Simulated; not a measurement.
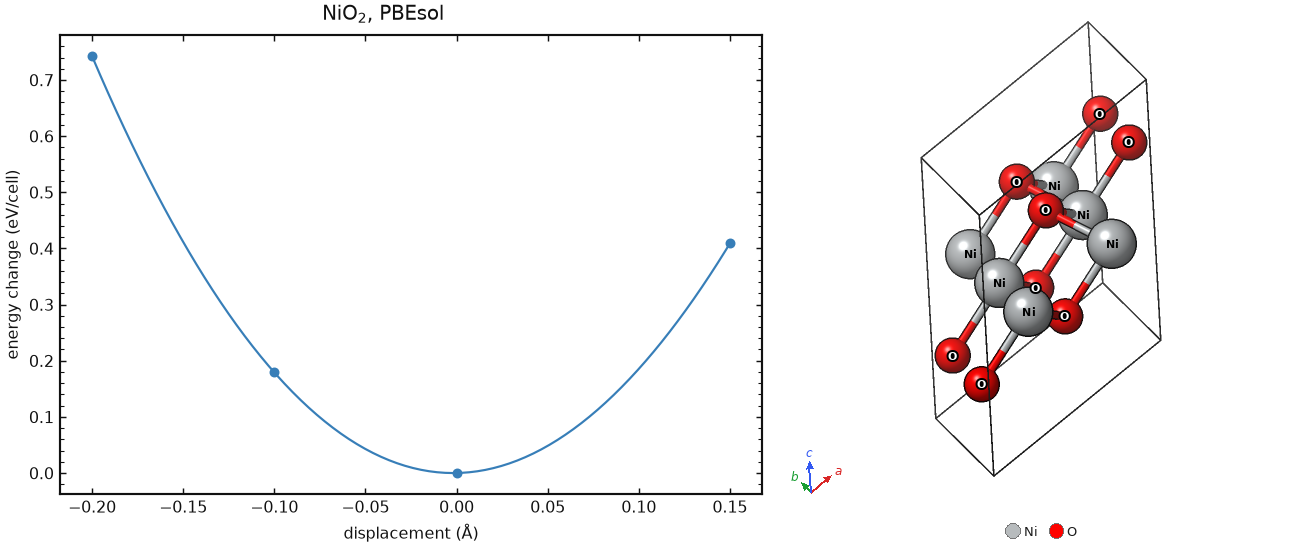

The plot gives the computed energy change against displacement for NiO₂, space group P-3m1 (No. 164). The cell is drawn beside the plot.

Starting cell:
```
CELL_PARAMETERS angstrom
-5.56905 0.00000 0.00000
-2.78453 4.82294 0.00000
-2.78453 0.00000 -4.87891
ATOMIC_POSITIONS crystal
Ni 0.75000 0.00000 0.50000
Ni 0.75000 0.50000 0.50000
Ni 0.25000 0.00000 0.50000
Ni 0.25000 0.50000 0.50000
O 0.51227 0.16667 0.30879
O 0.51227 0.66667 0.30879
O 0.01227 0.16667 0.30879
O 0.01227 0.66667 0.30879
O 0.48773 0.33333 0.69121
O 0.48773 0.83333 0.69121
O 0.98773 0.33333 0.69121
O 0.98773 0.83333 0.69121
```

How it was computed, with an electronic-structure code: one atom of a crystal moved along a line, all else fixed, by plane-wave density functional theory with PAW datasets, free energies less that of the undisturbed cell, pressure positive in compression; scalar-relativistic. Level: PBEsol, no spin polarisation.

- wave cutoff: 420 eV
- k mesh: 6×6×6
- occupations: Gaussian
- smearing width: 0.05 eV
- k shift: (0, 0, 0) (mesh steps)
- start: relaxed
- moved atom: 1
- direction: (0.749, 0.4325, 0.5019) (Cartesian unit vector)

From this curve and the settings, what does the calculation give for the force along the direction (sum over moved atoms), pressure and gap on the k mesh at the same points?

The force along the direction (sum over moved atoms) falls from 7.8 eV/Å at displacement −0.20 Å to −5.6 eV/Å at 0.15 Å, and changes sign near 0.00 Å. The pressure goes from 2.104 GPa at displacement −0.20 Å to 1.163 GPa at 0.15 Å, not monotonically, with a low of 0.015 GPa at 0.00 Å. The gap on the k mesh stays open and runs from 0.818 eV at displacement −0.20 Å to 0.883 eV at 0.15 Å, with its largest value, 1.040 eV, at 0.00 Å.

| displacement (Å) | force along the direction (sum over moved atoms) (eV/Å) | pressure (GPa) | gap on the k mesh (eV) |
| --- | --- | --- | --- |
| −0.20 | 7.8 | 2.104 | 0.818 |
| −0.10 | 3.6 | 0.516 | 0.941 |
| 0.00 | 0.0 | 0.015 | 1.040 |
| 0.15 | −5.6 | 1.163 | 0.883 |

Note: run without spin, though Ni often carries a moment.

Timing: 4 of the runs behind this (PBEsol single point; inputs of 12 atoms) needed 20 to 67 s of wall time each, on one thread of Intel Xeon 6975P-C (Granite Rapids). Launch command: `dft run input.yaml --threads 1 --pin off --max-ram 2560MiB --backend cpu --events-out ev --progress --plain --runs-dir out`. The hosts were shared, so the times are rough. The program was a development build.
